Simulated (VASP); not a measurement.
# Single-point calculation of ZrO2 (part 1 of 2)

- system: ZrO2 (12 atoms in the cell)
- method: Kohn-Sham DFT of a periodic cell, PBE, VASP PAW PBE potentials, recommended, no spin polarisation (VASP 6.6.1)

The structure derives from an entry of the Crystallography Open Database. It belongs to a series of runs on one base structure; here: grid = ENCUT=220 k=2x2x2 ISMEAR=0 SIGMA=0.05 PREC=Accurate EDIFF=1e-07 LREAL=False ADDGRID=False LASPH=True.

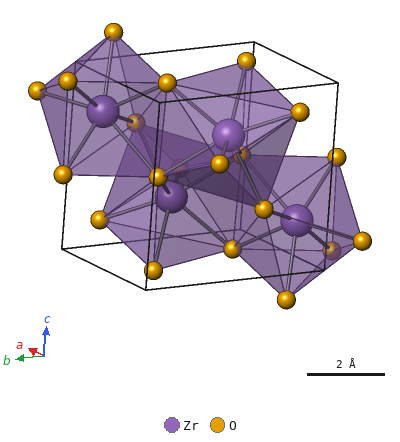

Figure 1. The input geometry (polyhedral view of the cell of the calculation, seen at an oblique angle; polyhedra are completed across the faces of the cell).

INCAR
```
PREC = Accurate ; ENCUT = 220
EDIFF = 1E-7 ; ISMEAR = 0
SIGMA = 0.05 ; LREAL = False
LASPH = True ; NELM = 100
ALGO = Normal ; ISIF = 2
LWAVE = False ; LCHARG = False
GGA = PE ; NBANDS = 60
ADDGRID = False
```

KPOINTS
```
regular mesh
0
Gamma
  2 2 2
```

POSCAR
```
ZrO2
1.0
    5.1487000000      0.0000000000      0.0000000000
    0.0000000000      5.2023000000      0.0000000000
   -0.8477618041      0.0000000000      5.2551587544
Zr O
4 8
Direct
    0.2762000000      0.4603000000      0.7090000000
    0.7238000000      0.9603000000      0.7910000000
    0.7238000000      0.5397000000      0.2910000000
    0.2762000000      0.0397000000      0.2090000000
    0.0694000000      0.1685000000      0.8463000000
    0.9306000000      0.6685000000      0.6537000000
    0.9306000000      0.8315000000      0.1537000000
    0.0694000000      0.3315000000      0.3463000000
    0.4490000000      0.7441000000      0.9792000000
    0.5510000000      0.2441000000      0.5208000000
    0.5510000000      0.2559000000      0.0208000000
    0.4490000000      0.7559000000      0.4792000000
```

Run as:
```bash
cat potpaw_PBE.64/Zr_sv/POTCAR potpaw_PBE.64/O/POTCAR > POTCAR
mpirun -np 1 vasp_std > vasp.out
```

OSZICAR
```
N       E                     dE             d eps       ncg     rms          rms(c)
DAV:   1     0.538239524295E+03    0.53824E+03   -0.33804E+04   968   0.875E+02
DAV:   2    -0.825933060726E+02   -0.62083E+03   -0.59678E+03  1192   0.318E+02
DAV:   3    -0.128140196891E+03   -0.45547E+02   -0.45344E+02  1376   0.737E+01
DAV:   4    -0.131035800919E+03   -0.28956E+01   -0.28933E+01  1456   0.160E+01
DAV:   5    -0.131104091843E+03   -0.68291E-01   -0.68285E-01  1264   0.229E+00    0.562E+01
DAV:   6    -0.119150327535E+03    0.11954E+02   -0.34163E+01  1284   0.281E+01    0.263E+01
DAV:   7    -0.118216475905E+03    0.93385E+00   -0.42105E+00  1408   0.765E+00    0.871E+00
DAV:   8    -0.118102144792E+03    0.11433E+00   -0.60021E-01  1184   0.315E+00    0.124E+00
DAV:   9    -0.118096840049E+03    0.53047E-02   -0.15232E-01  1168   0.138E+00    0.769E-01
DAV:  10    -0.118093273993E+03    0.35661E-02   -0.34729E-02  1140   0.906E-01    0.135E-01
DAV:  11    -0.118093573107E+03   -0.29911E-03   -0.20747E-03  1168   0.215E-01    0.107E-01
DAV:  12    -0.118093580172E+03   -0.70648E-05   -0.62941E-04  1132   0.109E-01    0.299E-02
DAV:  13    -0.118093627309E+03   -0.47138E-04   -0.26528E-04  1112   0.749E-02    0.511E-02
DAV:  14    -0.118093612852E+03    0.14457E-04   -0.69725E-05  1092   0.387E-02    0.767E-03
DAV:  15    -0.118093614020E+03   -0.11676E-05   -0.13023E-05  1352   0.136E-02    0.658E-03
DAV:  16    -0.118093613711E+03    0.30878E-06   -0.11847E-06  1056   0.493E-03    0.301E-03
DAV:  17    -0.118093613942E+03   -0.23091E-06   -0.98080E-08   616   0.194E-03    0.132E-03
DAV:  18    -0.118093613944E+03   -0.18936E-08   -0.32202E-08   564   0.116E-03
   1 F= -.11809361E+03 E0= -.11809361E+03  d E =-.728414E-14
```

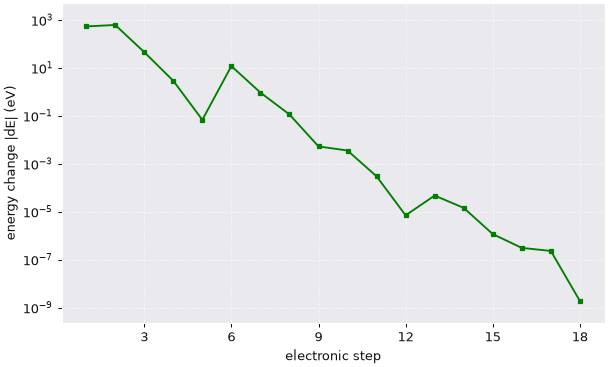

Figure 2. Convergence of the self-consistent field: energy change |dE| against the electronic step. It takes 18 electronic steps. The density is held fixed in the first few steps, and dE rises again when its update begins.

Parts of OUTCAR
```
PREC = Accurate
   ENCUT = 220
   EDIFF = 1E-7
   ISMEAR = 0
   LREAL = False
   LASPH = True
   NELM = 100
   ISIF = 2
   GGA = PE

 Found      8 irreducible k-points:

 Following reciprocal coordinates:
            Coordinates               Weight
  0.000000  0.000000  0.000000      1.000000
  0.500000  0.000000  0.000000      1.000000
  0.000000  0.500000  0.000000      1.000000
  0.500000  0.500000  0.000000      1.000000
  0.000000  0.000000  0.500000      1.000000
  0.500000  0.000000  0.500000      1.000000
   k-points           NKPTS =      8   k-points in BZ     NKDIM =      8   number of bands    NBANDS=     60
   number of dos      NEDOS =    301   number of ions     NIONS =     12
   total plane-waves  NPLWV =  21952
   dimension x,y,z NGX =    28 NGY =   28 NGZ =   28
   dimension x,y,z NGXF=    56 NGYF=   56 NGZF=   56
   ions per type =               4   8
   NGX,Y,Z   is equivalent  to a cutoff of   9.04,  8.95,  8.74 a.u.
   NGXF,Y,Z  is equivalent  to a cutoff of  18.08, 17.90, 17.49 a.u.
 SYSTEM =  unknown system
   PREC   = accura    normal or accurate (medium, high low for compatibility)
   ISTART =      0    job   : 0-new  1-cont  2-samecut
   ICHARG =      2    charge: 1-file 2-atom 10-const
   ISPIN  =      1    spin polarized calculation?
   LNONCOLLINEAR =      F non collinear calculations
   LSORBIT =      F    spin-orbit coupling
   LASPH  =      T    aspherical Exc in radial PAW
   ENCUT  =  220.0 eV  16.17 Ry    4.02 a.u.   6.23  6.29  6.44*2*pi/ulx,y,z
   NELM   =    100;   NELMIN=  2; NELMDL= -5     # of ELM steps
   EDIFF  = 0.1E-06   stopping-criterion for ELM
   LREAL  =      F    real-space projection
   EDIFFG = 0.1E-05   stopping-criterion for IOM
   NSW    =      0    number of steps for IOM
   IBRION =     -1    ionic relax: 0-MD 1-quasi-New 2-CG
   NFREE  =      0    steps in history (QN), initial steepest desc. (CG)
   ISIF   =      2    stress and relaxation
   ISYM   =      2    0-nonsym 1-usesym 2-fastsym
   POTIM  = 0.5000    time-step for ionic-motion
   TEBEG  =    0.0;   TEEND  =   0.0 temperature during run
   PSTRESS=    0.0 pullay stress
   NELECT =      96.0000    total number of electrons
   NUPDOWN=      -1.0000    fix difference up-down
   EMIN   =  10.00;   EMAX   =-10.00  energy-range for DOS
   EFERMI =   0.00;   METHOD = LEGACY
   ISMEAR =     0;   SIGMA  =   0.05  broadening in eV -4-tet -1-fermi 0-gaus
   EFERMI_NEDOS =   21; number of points for ismear=-14 and -15
   IALGO  =     38    algorithm
   IMIX   =      4    mixing-type and parameters
     AMIX     =   0.40;   BMIX     =  1.00
     AMIX_MAG =   1.60;   BMIX_MAG =  1.00
  volume/ion in A,a.u.               =      11.73        79.16
  Fermi-wavevector in a.u.,A,eV,Ry     =   1.441028  2.723147 28.253322  2.076561
  Thomas-Fermi vector in A             =   2.559706
   LORBIT       =      0    0 simple, 1 ext, 2 COOP (PROOUT), +10 PAW based schemes
   GGA     = PE    functional components
   LHFCALC =     F    Hartree Fock is set to
   AEXX    =    0.0000 exact exchange contribution
   IVDW    =     0    specifies the selected vdW correction
   LEPSILON=     F    determine dielectric tensor
   LRPA    =     F    only Hartree local field effects (RPA)
 non-spin polarized calculation
 Gauss-broadening in eV      SIGMA  =   0.05
  energy-cutoff  :      220.00
  volume of cell :      140.76
 maximum number of plane-waves:      1056
 NGX is ok and might be reduce to    28
   NGX = 13   NGY = 13   NGZ = 13

 number of electron      96.0000029 magnetization

 Free energy of the ion-electron system (eV)
  ---------------------------------------------------
  ext. energy  EPLUGINS =         0.00000000
  ---------------------------------------------------
  free energy    TOTEN  =      -118.09361394 eV

  energy without entropy =     -118.09361394  energy(sigma->0) =     -118.09361394

 E-fermi :   6.0737     XC(G=0): -11.3508     alpha+bet :-14.8010

 val. band max:        5.8143550297   @ k =   0.0000   0.0000   0.0000
 cond. band min:       9.6385406084   @ k =   0.5000   0.0000   0.0000
 fundamental gap:      3.8241855787
 Fermi energy:         6.0737078000

 k-point     1 :       0.0000    0.0000    0.0000
  band No.  band energies     occupation
      1     -41.5853      2.00000
      2     -41.5233      2.00000
      3     -41.5151      2.00000
      4     -41.5151      2.00000
      5     -20.2951      2.00000
      6     -20.2264      2.00000
      7     -20.2193      2.00000
      8     -19.8553      2.00000
      9     -19.7628      2.00000
     10     -19.6977      2.00000
     11     -19.6339      2.00000
     12     -19.5991      2.00000
     13     -19.5638      2.00000
     14     -19.5321      2.00000
     15     -19.4857      2.00000
     16     -19.4064      2.00000
     17     -12.4599      2.00000
     18     -11.5715      2.00000
     19     -11.4393      2.00000
     20     -11.2969      2.00000
     21     -10.7777      2.00000
     22     -10.6453      2.00000
     23     -10.4480      2.00000
     24     -10.3471      2.00000
     25       0.7419      2.00000
     26       0.8289      2.00000
     27       1.1656      2.00000
     28       1.3176      2.00000
     29       1.4172      2.00000
     30       1.8017      2.00000
     31       2.4840      2.00000
     32       2.7559      2.00000
     33       2.9520      2.00000
     34       3.1544      2.00000
     35       3.2612      2.00000
     36       3.3924      2.00000
     37       4.0324      2.00000
     38       4.0397      2.00000
     39       4.0465      2.00000
     40       4.1319      2.00000
     41       4.2139      2.00000
     42       4.6187      2.00000
     43       4.6861      2.00000
     44       5.1827      2.00000
     45       5.2481      2.00000
     46       5.4139      2.00000
     47       5.5589      2.00000
     48       5.8144      2.00000
     49      10.0023      0.00000
     50      10.3375      0.00000
     51      10.6334      0.00000
     52      10.9110      0.00000
     53      10.9962      0.00000
     54      11.4177      0.00000
     55      11.4548      0.00000
     56      11.7342      0.00000
     57      11.9252      0.00000
     58      12.2830      0.00000
     59      12.2895      0.00000
     60      12.4805      0.00000

 k-point     2 :       0.5000    0.0000    0.0000
  band No.  band energies     occupation
      1     -41.5598      2.00000
      2     -41.5406      2.00000
      3     -41.5274      2.00000
      4     -41.5109      2.00000
      5     -20.1946      2.00000
      6     -20.0434      2.00000
      7     -19.9525      2.00000
      8     -19.9458      2.00000
      9     -19.9440      2.00000
     10     -19.8037      2.00000
     11     -19.6712      2.00000
     12     -19.6646      2.00000
     13     -19.5889      2.00000
     14     -19.5536      2.00000
     15     -19.5311      2.00000
     16     -19.4973      2.00000
     17     -11.8555      2.00000
     18     -11.4942      2.00000
     19     -11.3657      2.00000
     20     -11.1769      2.00000
     21     -10.9814      2.00000
     22     -10.7408      2.00000
     23     -10.6491      2.00000
     24     -10.6206      2.00000
     25       0.7604      2.00000
     26       1.2226      2.00000
     27       1.3139      2.00000
     28       1.5082      2.00000
     29       1.6264      2.00000
     30       1.6827      2.00000
     31       2.3288      2.00000
     32       2.4187      2.00000
     33       2.7811      2.00000
     34       2.9822      2.00000
     35       3.1540      2.00000
     36       3.3742      2.00000
     37       3.7017      2.00000
     38       4.0376      2.00000
     39       4.2326      2.00000
     40       4.2882      2.00000
     41       4.4817      2.00000
     42       4.5389      2.00000
     43       4.7031      2.00000
     44       5.0240      2.00000
     45       5.2261      2.00000
     46       5.3542      2.00000
     47       5.4802      2.00000
     48       5.7615      2.00000
     49       9.6385      0.00000
     50      10.5102      0.00000
     51      10.5784      0.00000
     52      10.7627      0.00000
     53      11.1651      0.00000
     54      11.2154      0.00000
     55      11.3810      0.00000
     56      11.6585      0.00000
     57      12.3631      0.00000
     58      12.3733      0.00000
     59      12.4863      0.00000
     60      12.5550      0.00000

 k-point     3 :       0.0000    0.5000    0.0000
  band No.  band energies     occupation
      1     -41.5577      2.00000
      2     -41.5577      2.00000
      3     -41.5118      2.00000
      4     -41.5118      2.00000
      5     -20.1047      2.00000
      6     -20.1047      2.00000
      7     -19.9452      2.00000
      8     -19.9452      2.00000
      9     -19.8907      2.00000
     10     -19.8907      2.00000
     11     -19.6721      2.00000
     12     -19.6721      2.00000
     13     -19.6321      2.00000
     14     -19.6321      2.00000
     15     -19.4603      2.00000
     16     -19.4603      2.00000
     17     -11.6356      2.00000
     18     -11.6356      2.00000
     19     -11.2767      2.00000
     20     -11.2767      2.00000
     21     -10.8827      2.00000
     22     -10.8827      2.00000
     23     -10.6924      2.00000
     24     -10.6924      2.00000
     25       1.0025      2.00000
     26       1.0025      2.00000
     27       1.6140      2.00000
     28       1.6140      2.00000
     29       1.9980      2.00000
     30       1.9980      2.00000
     31       2.1958      2.00000
     32       2.1958      2.00000
     33       2.5145      2.00000
     34       2.5145      2.00000
     35       3.3172      2.00000
     36       3.3172      2.00000
     37       3.8161      2.00000
     38       3.8161      2.00000
     39       4.1868      2.00000
     40       4.1868      2.00000
     41       4.5730      2.00000
     42       4.5730      2.00000
     43       4.7861      2.00000
```
